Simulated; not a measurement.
Single-point calculation, with input and output: LaRuSi (part 2 of 2)

LaRuSi (P4/nmm, 6 atoms in the cell); DFT, r2SCAN, plane waves, PAW, spin-orbit coupling; cutoff 600 eV, 8×8×4 k-mesh, Gaussian smearing of 0.05 eV. The structure derives from an entry of the Crystallography Open Database.

Geometry of the input (Å; fractional positions):
```
4.2529  0.0000  0.0000
0.0000  4.2529  0.0000
0.0000  0.0000  7.1796
La 0.5000  0.0000  0.6838
La 0.0000  0.5000  0.3162
Si 0.5000  0.0000  0.1655
Si 0.0000  0.5000  0.8345
Ru 0.0000  0.0000  0.0000
Ru 0.5000  0.5000  0.0000
```

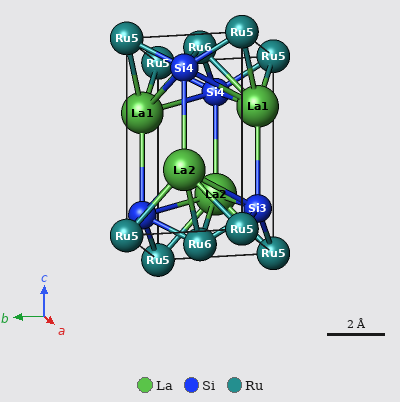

*The structure as given in the input (ball-and-stick view of the cell of the calculation, seen at an oblique angle; atoms are numbered from 1 in the order of the input).*

## File rho_z.tsv
```
# z_ang	rho[e/angstrom^3]	m_x[e/angstrom^3]	m_y[e/angstrom^3]	m_z[e/angstrom^3]	m_norm[e/angstrom^3]
# format = dft-planar-average/11
# lattice	4.252911999	0.000000000	0.000000000
# lattice	0.000000000	4.252911999	0.000000000
# lattice	0.000000000	0.000000000	7.179639418
# sites	6
# site	57	2.126455999	0.000000000	4.909345032
# site	57	0.000000000	2.126455999	2.270294387
# site	14	2.126455999	0.000000000	1.188275700
# site	14	0.000000000	2.126455999	5.991363719
# site	44	0.000000000	0.000000000	0.000000000
# site	44	2.126455999	2.126455999	0.000000000
0.000000	1.602160e0	0.000000e0	0.000000e0	0.000000e0	0.000000e0
0.119661	1.561075e0	0.000000e0	0.000000e0	0.000000e0	0.000000e0
0.239321	1.434474e0	0.000000e0	0.000000e0	0.000000e0	0.000000e0
0.358982	1.228217e0	0.000000e0	0.000000e0	0.000000e0	0.000000e0
0.478643	9.763610e-1	0.000000e0	0.000000e0	0.000000e0	0.000000e0
0.598303	7.319882e-1	0.000000e0	0.000000e0	0.000000e0	0.000000e0
0.717964	5.381961e-1	0.000000e0	0.000000e0	0.000000e0	0.000000e0
0.837625	4.106145e-1	0.000000e0	0.000000e0	0.000000e0	0.000000e0
0.957285	3.387195e-1	0.000000e0	0.000000e0	0.000000e0	0.000000e0
1.076946	3.011546e-1	0.000000e0	0.000000e0	0.000000e0	0.000000e0
1.196607	2.862170e-1	0.000000e0	0.000000e0	0.000000e0	0.000000e0
1.316267	2.901586e-1	0.000000e0	0.000000e0	0.000000e0	0.000000e0
1.435928	3.092509e-1	0.000000e0	0.000000e0	0.000000e0	0.000000e0
1.555589	3.376304e-1	0.000000e0	0.000000e0	0.000000e0	0.000000e0
1.675249	3.664013e-1	0.000000e0	0.000000e0	0.000000e0	0.000000e0
1.794910	3.877557e-1	0.000000e0	0.000000e0	0.000000e0	0.000000e0
1.914571	3.985090e-1	0.000000e0	0.000000e0	0.000000e0	0.000000e0
2.034231	4.005954e-1	0.000000e0	0.000000e0	0.000000e0	0.000000e0
2.153892	3.973240e-1	0.000000e0	0.000000e0	0.000000e0	0.000000e0
2.273552	3.904879e-1	0.000000e0	0.000000e0	0.000000e0	0.000000e0
2.393213	3.798139e-1	0.000000e0	0.000000e0	0.000000e0	0.000000e0
2.512874	3.640885e-1	0.000000e0	0.000000e0	0.000000e0	0.000000e0
2.632534	3.415501e-1	0.000000e0	0.000000e0	0.000000e0	0.000000e0
2.752195	3.102670e-1	0.000000e0	0.000000e0	0.000000e0	0.000000e0
2.871856	2.696825e-1	0.000000e0	0.000000e0	0.000000e0	0.000000e0
2.991516	2.226519e-1	0.000000e0	0.000000e0	0.000000e0	0.000000e0
3.111177	1.755707e-1	0.000000e0	0.000000e0	0.000000e0	0.000000e0
3.230838	1.353672e-1	0.000000e0	0.000000e0	0.000000e0	0.000000e0
3.350498	1.063777e-1	0.000000e0	0.000000e0	0.000000e0	0.000000e0
3.470159	8.950640e-2	0.000000e0	0.000000e0	0.000000e0	0.000000e0
3.589820	8.406100e-2	0.000000e0	0.000000e0	0.000000e0	0.000000e0
3.709480	8.950640e-2	0.000000e0	0.000000e0	0.000000e0	0.000000e0
3.829141	1.063777e-1	0.000000e0	0.000000e0	0.000000e0	0.000000e0
3.948802	1.353672e-1	0.000000e0	0.000000e0	0.000000e0	0.000000e0
4.068462	1.755707e-1	0.000000e0	0.000000e0	0.000000e0	0.000000e0
4.188123	2.226519e-1	0.000000e0	0.000000e0	0.000000e0	0.000000e0
4.307784	2.696825e-1	0.000000e0	0.000000e0	0.000000e0	0.000000e0
4.427444	3.102670e-1	0.000000e0	0.000000e0	0.000000e0	0.000000e0
4.547105	3.415501e-1	0.000000e0	0.000000e0	0.000000e0	0.000000e0
4.666766	3.640885e-1	0.000000e0	0.000000e0	0.000000e0	0.000000e0
4.786426	3.798139e-1	0.000000e0	0.000000e0	0.000000e0	0.000000e0
4.906087	3.904879e-1	0.000000e0	0.000000e0	0.000000e0	0.000000e0
5.025748	3.973240e-1	0.000000e0	0.000000e0	0.000000e0	0.000000e0
5.145408	4.005954e-1	0.000000e0	0.000000e0	0.000000e0	0.000000e0
5.265069	3.985090e-1	0.000000e0	0.000000e0	0.000000e0	0.000000e0
5.384730	3.877557e-1	0.000000e0	0.000000e0	0.000000e0	0.000000e0
5.504390	3.664013e-1	0.000000e0	0.000000e0	0.000000e0	0.000000e0
5.624051	3.376304e-1	0.000000e0	0.000000e0	0.000000e0	0.000000e0
5.743712	3.092509e-1	0.000000e0	0.000000e0	0.000000e0	0.000000e0
5.863372	2.901586e-1	0.000000e0	0.000000e0	0.000000e0	0.000000e0
5.983033	2.862170e-1	0.000000e0	0.000000e0	0.000000e0	0.000000e0
6.102694	3.011546e-1	0.000000e0	0.000000e0	0.000000e0	0.000000e0
6.222354	3.387195e-1	0.000000e0	0.000000e0	0.000000e0	0.000000e0
6.342015	4.106145e-1	0.000000e0	0.000000e0	0.000000e0	0.000000e0
6.461675	5.381961e-1	0.000000e0	0.000000e0	0.000000e0	0.000000e0
6.581336	7.319882e-1	0.000000e0	0.000000e0	0.000000e0	0.000000e0
6.700997	9.763610e-1	0.000000e0	0.000000e0	0.000000e0	0.000000e0
6.820657	1.228217e0	0.000000e0	0.000000e0	0.000000e0	0.000000e0
6.940318	1.434474e0	0.000000e0	0.000000e0	0.000000e0	0.000000e0
7.059979	1.561075e0	0.000000e0	0.000000e0	0.000000e0	0.000000e0
```

## File v_z.tsv
```
# z_ang	v_es[eV]	v_tot[eV]	b_x[eV]	b_y[eV]	b_z[eV]
# format = dft-planar-average/11
# xc	r2scan
# density_cutoff_ev	2400
# datasets	La=:simpson_from_first_knot:soft:shift=0	Si=:simpson_from_first_knot:soft:shift=0	Ru=:simpson_from_first_knot:soft:shift=0
# lattice	4.252911999	0.000000000	0.000000000
# lattice	0.000000000	4.252911999	0.000000000
# lattice	0.000000000	0.000000000	7.179639418
# sites	6
# site	57	2.126455999	0.000000000	4.909345032
# site	57	0.000000000	2.126455999	2.270294387
# site	14	2.126455999	0.000000000	1.188275700
# site	14	0.000000000	2.126455999	5.991363719
# site	44	0.000000000	0.000000000	0.000000000
# site	44	2.126455999	2.126455999	0.000000000
0.000000	-6.249315e0	-2.215884e1	0.000000e0	0.000000e0	0.000000e0
0.119661	-5.696328e0	-2.156260e1	0.000000e0	0.000000e0	0.000000e0
0.239321	-4.141381e0	-1.982783e1	0.000000e0	0.000000e0	0.000000e0
0.358982	-1.881695e0	-1.718112e1	0.000000e0	0.000000e0	0.000000e0
0.478643	6.278411e-1	-1.403399e1	0.000000e0	0.000000e0	0.000000e0
0.598303	2.984863e0	-1.096913e1	0.000000e0	0.000000e0	0.000000e0
0.717964	4.875120e0	-8.307201e0	0.000000e0	0.000000e0	0.000000e0
0.837625	6.047202e0	-6.508650e0	0.000000e0	0.000000e0	0.000000e0
0.957285	6.447498e0	-5.679304e0	0.000000e0	0.000000e0	0.000000e0
1.076946	6.349290e0	-5.490644e0	0.000000e0	0.000000e0	0.000000e0
1.196607	6.063881e0	-5.720220e0	0.000000e0	0.000000e0	0.000000e0
1.316267	5.667787e0	-6.151143e0	0.000000e0	0.000000e0	0.000000e0
1.435928	5.166198e0	-6.690595e0	0.000000e0	0.000000e0	0.000000e0
1.555589	4.661285e0	-7.238532e0	0.000000e0	0.000000e0	0.000000e0
1.675249	4.313405e0	-7.604113e0	0.000000e0	0.000000e0	0.000000e0
1.794910	4.238999e0	-7.596945e0	0.000000e0	0.000000e0	0.000000e0
1.914571	4.421980e0	-7.277093e0	0.000000e0	0.000000e0	0.000000e0
2.034231	4.724363e0	-6.790601e0	0.000000e0	0.000000e0	0.000000e0
2.153892	5.051438e0	-6.280437e0	0.000000e0	0.000000e0	0.000000e0
2.273552	5.348462e0	-5.758269e0	0.000000e0	0.000000e0	0.000000e0
2.393213	5.575586e0	-5.327014e0	0.000000e0	0.000000e0	0.000000e0
2.512874	5.824802e0	-4.825061e0	0.000000e0	0.000000e0	0.000000e0
2.632534	6.260004e0	-4.118060e0	0.000000e0	0.000000e0	0.000000e0
2.752195	6.988394e0	-3.036073e0	0.000000e0	0.000000e0	0.000000e0
2.871856	8.015156e0	-1.615097e0	0.000000e0	0.000000e0	0.000000e0
2.991516	9.219686e0	2.393279e-1	0.000000e0	0.000000e0	0.000000e0
3.111177	1.039849e1	2.079091e0	0.000000e0	0.000000e0	0.000000e0
3.230838	1.135007e1	3.556844e0	0.000000e0	0.000000e0	0.000000e0
3.350498	1.197535e1	4.655488e0	0.000000e0	0.000000e0	0.000000e0
3.470159	1.232005e1	5.325452e0	0.000000e0	0.000000e0	0.000000e0
3.589820	1.243018e1	5.664846e0	0.000000e0	0.000000e0	0.000000e0
3.709480	1.232005e1	5.325452e0	0.000000e0	0.000000e0	0.000000e0
3.829141	1.197535e1	4.655488e0	0.000000e0	0.000000e0	0.000000e0
3.948802	1.135007e1	3.556844e0	0.000000e0	0.000000e0	0.000000e0
4.068462	1.039849e1	2.079091e0	0.000000e0	0.000000e0	0.000000e0
4.188123	9.219686e0	2.393279e-1	0.000000e0	0.000000e0	0.000000e0
4.307784	8.015156e0	-1.615097e0	0.000000e0	0.000000e0	0.000000e0
4.427444	6.988394e0	-3.036073e0	0.000000e0	0.000000e0	0.000000e0
4.547105	6.260004e0	-4.118060e0	0.000000e0	0.000000e0	0.000000e0
4.666766	5.824802e0	-4.825061e0	0.000000e0	0.000000e0	0.000000e0
4.786426	5.575586e0	-5.327014e0	0.000000e0	0.000000e0	0.000000e0
4.906087	5.348462e0	-5.758269e0	0.000000e0	0.000000e0	0.000000e0
5.025748	5.051438e0	-6.280437e0	0.000000e0	0.000000e0	0.000000e0
5.145408	4.724363e0	-6.790601e0	0.000000e0	0.000000e0	0.000000e0
5.265069	4.421980e0	-7.277093e0	0.000000e0	0.000000e0	0.000000e0
5.384730	4.238999e0	-7.596945e0	0.000000e0	0.000000e0	0.000000e0
5.504390	4.313405e0	-7.604113e0	0.000000e0	0.000000e0	0.000000e0
5.624051	4.661285e0	-7.238532e0	0.000000e0	0.000000e0	0.000000e0
5.743712	5.166198e0	-6.690595e0	0.000000e0	0.000000e0	0.000000e0
5.863372	5.667787e0	-6.151143e0	0.000000e0	0.000000e0	0.000000e0
5.983033	6.063881e0	-5.720220e0	0.000000e0	0.000000e0	0.000000e0
6.102694	6.349290e0	-5.490644e0	0.000000e0	0.000000e0	0.000000e0
6.222354	6.447498e0	-5.679304e0	0.000000e0	0.000000e0	0.000000e0
6.342015	6.047202e0	-6.508650e0	0.000000e0	0.000000e0	0.000000e0
6.461675	4.875120e0	-8.307201e0	0.000000e0	0.000000e0	0.000000e0
6.581336	2.984863e0	-1.096913e1	0.000000e0	0.000000e0	0.000000e0
6.700997	6.278411e-1	-1.403399e1	0.000000e0	0.000000e0	0.000000e0
6.820657	-1.881695e0	-1.718112e1	0.000000e0	0.000000e0	0.000000e0
6.940318	-4.141381e0	-1.982783e1	0.000000e0	0.000000e0	0.000000e0
7.059979	-5.696328e0	-2.156260e1	0.000000e0	0.000000e0	0.000000e0
```

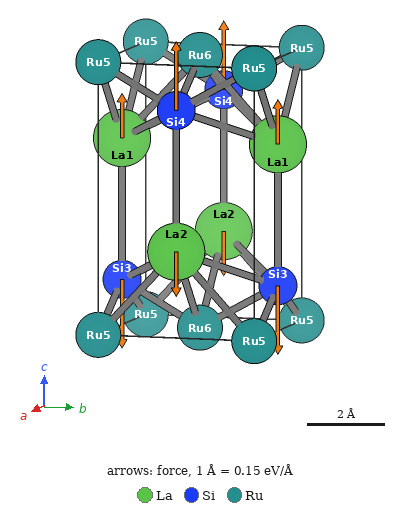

*Forces on the atoms as orange arrows (ball-and-stick view of the cell of the calculation, seen slightly off an axis; atoms are numbered from 1 in the order of the input).*

The largest act on Si3, Si4 (0.27 eV/Å); La1, La2 (0.18 eV/Å). The geometry is not a stationary point of this energy.

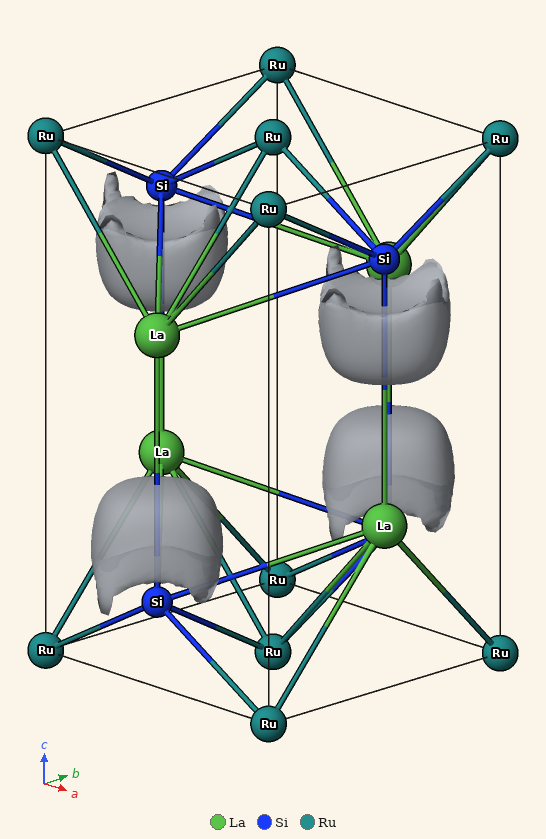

*Isosurface of the electron localisation function at 0.7 (grey), seen at an oblique angle. Only the valence region is drawn (cores and ρ < 0.01 e/Å³ removed). Sticks mark near contacts. The outline is the cell set on symmetry axes.*

The ELF exceeds this value in two lobes of the valence shell of Si pointing towards La, counted in one cell of 6 atoms. Profiles from the grid: Si–Ru (2.44 Å): the ELF is about 0.40 at the midpoint. La–Ru (3.11 Å): the ELF is about 0.20 at the midpoint (no shared electron pair). The fields are those of the smooth PAW valence density.

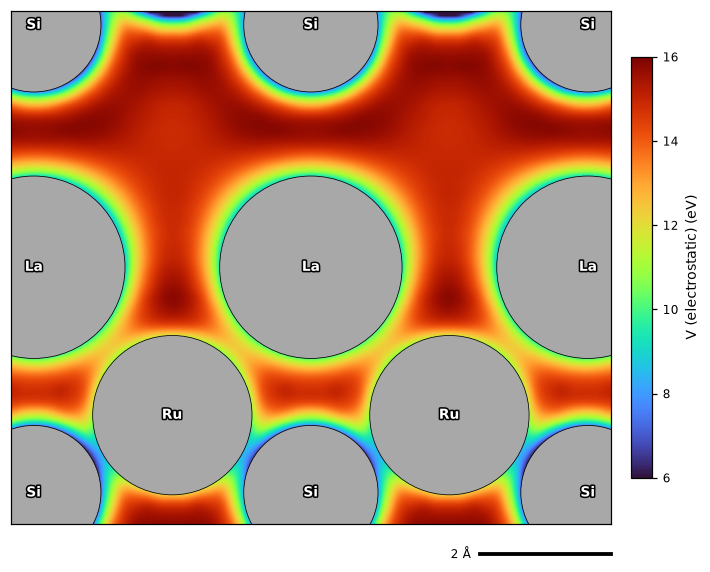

*Electrostatic potential (local pseudopotential plus Hartree) felt by an electron on the (010) plane of the conventional cell. Grey discs, where drawn, cover atomic cores.*

The section cuts through La, Si and Ru sites. Outside the cores the potential energy rises away from the atoms and is highest about 1.8 Å from the nearest atoms; outside the discs it spans about 9 eV, and its zero is arbitrary.

## Key numbers

```csv
quantity,value
outcome,converged
space group (tolerance 0.01 Å),P4/nmm (129)
electrons treated,62
free energy,−25552.6209 eV
Fermi energy,13.262 eV
net moment of the cell,0.00 μB
integrated absolute moment,0.00 μB
pressure,−1.21 GPa
largest force (length of the vector),0.275 eV/Å
hardware,"4 threads of Arm Neoverse V1, 24 GiB of memory available, shared host"
wall time,2.3 min (CPU time 8.9 min)
peak memory,2.3 GiB
```

## Notes

Settings noted for this run: hamiltonian.xc = "r2scan", basis.xc_grid = 3, basis.ecutwfc = "600 eV".
